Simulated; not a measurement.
System: Os.

The calculation's input:

```
crystal:
  lattice:
    - [0.0, -1.927747901, -1.927747901]
    - [1.927747901, 0.0, -1.927747901]
    - [1.927747901, -1.927747901, 0.0]
  atoms:
    - { symbol: Os, position: [0.0, 0.0, 0.0] }
basis:
  ecutwfc: 420
kpoints:
  mp_grid: { grid: [18, 18, 18] }
hamiltonian:
  xc: pbe
scf:
  occupations: { method: gaussian, width: 0.1 }
output:
  forces: true
  stress: true
  eigenvalues: true
  write_density: true
  write_potential: true
  elf: true
  volumetric_format: npy
relax:
  adjacent_minimum: "off"
  f_tol: 0.005
  max_steps: 80
  cell: { stress_tol: 0.05 }
```

Command:

```sh
dft run input.yaml --threads 1 --pin off --max-ram 2560MiB --backend cpu --events-out ev --progress --plain --runs-dir out
```

Below, planes, directions and counts refer to the conventional cell (a = 3.86 Å, b = 3.86 Å, c = 3.86 Å, α = 90.00°, β = 90.00°, γ = 90.00°).

Space group Fm-3m; computed without spin polarisation.

Computed with DFT PBE, scalar-relativistic, plane waves, PAW.

Q: What will maps of the valence pseudo-density and electron localisation function show?

A: Os–Os (2.73 Å): ρ is about 0.45 e/Å³ halfway; the ELF is about 0.40 at the midpoint.

Q: Does the calculation make it a metal, or give it a gap?

A: It has no gap at the Fermi level in this calculation.

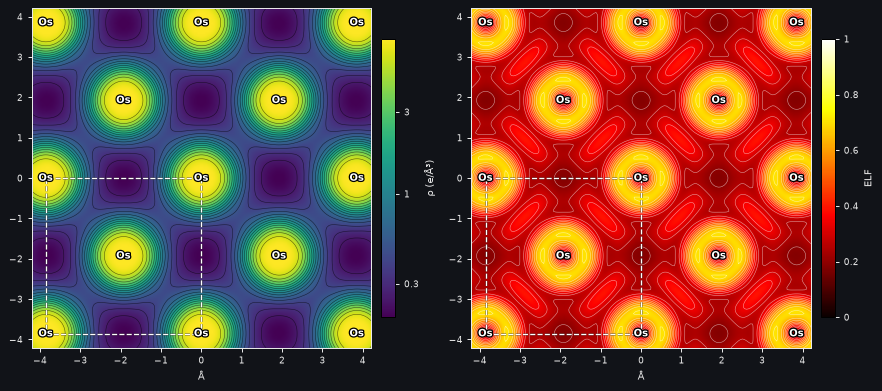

Computed valence pseudo-density and electron localisation function on the (001) plane of the conventional cell, in this order. 

The density is the valence pseudo-density of a PAW calculation; it isn't the true density close to the nuclei.

A run of the PBE cell relaxation behind this took 14 s on one thread of AMD EPYC (Zen 3), with a peak memory of 0.34 GiB. The host was shared, and the program was a development build.
